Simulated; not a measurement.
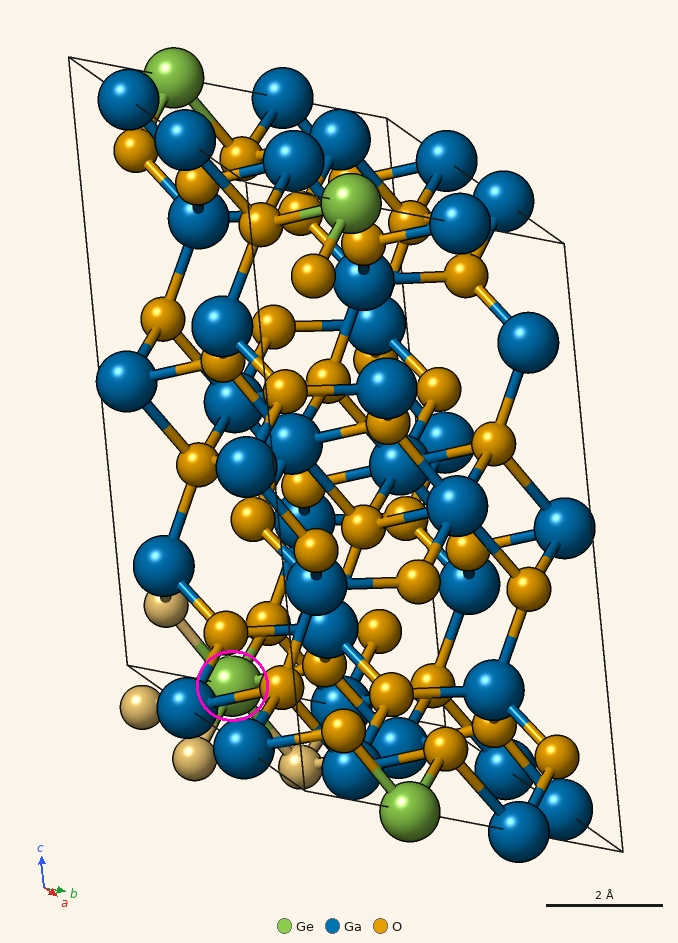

Drawn in the ball-and-stick manner and seen slightly off an axis. Thin lines show the simulation cell, with boundary atoms drawn in all their periodic places. The neighbours of the ringed atom that lie outside the box are added in fainter colours.

Cell parameters: a = 8.796 Å, b = 8.796 Å, c = 10.586 Å, α = 100.62°, β = 105.97°, γ = 116.56°.

Pairs joined by sticks: Ga–O up to 2.35 Å, Ge–O up to 2.42 Å (cut-off distances).

The composition is Ga₂₃GeO₃₆.

Lattice type?

Base-centred monoclinic.

What sits at the ringed site, and what is around it?

It is the only germanium atom in the cell, bonded to six O in a distorted octahedral arrangement at about 1.9 to 2.0 Å.

Is the bonded network molecular, chain-like, layered or three-dimensional?

The bonds build a three-dimensional framework.

Origin of the cell: a structure listed in the Materials Project, repeated into a supercell with a point defect put in. The atoms were relaxed in a fixed cell with the program, DFT PBE, scalar-relativistic, plane waves, PAW.

The PBE relaxation behind this (60 atoms in its input) took 7.5 min (wall time) on 8 threads of Intel Xeon at 2.5 GHz (Skylake/Cascade Lake), with a peak memory of 7.3 GiB. The host was shared, and the program was a development build.
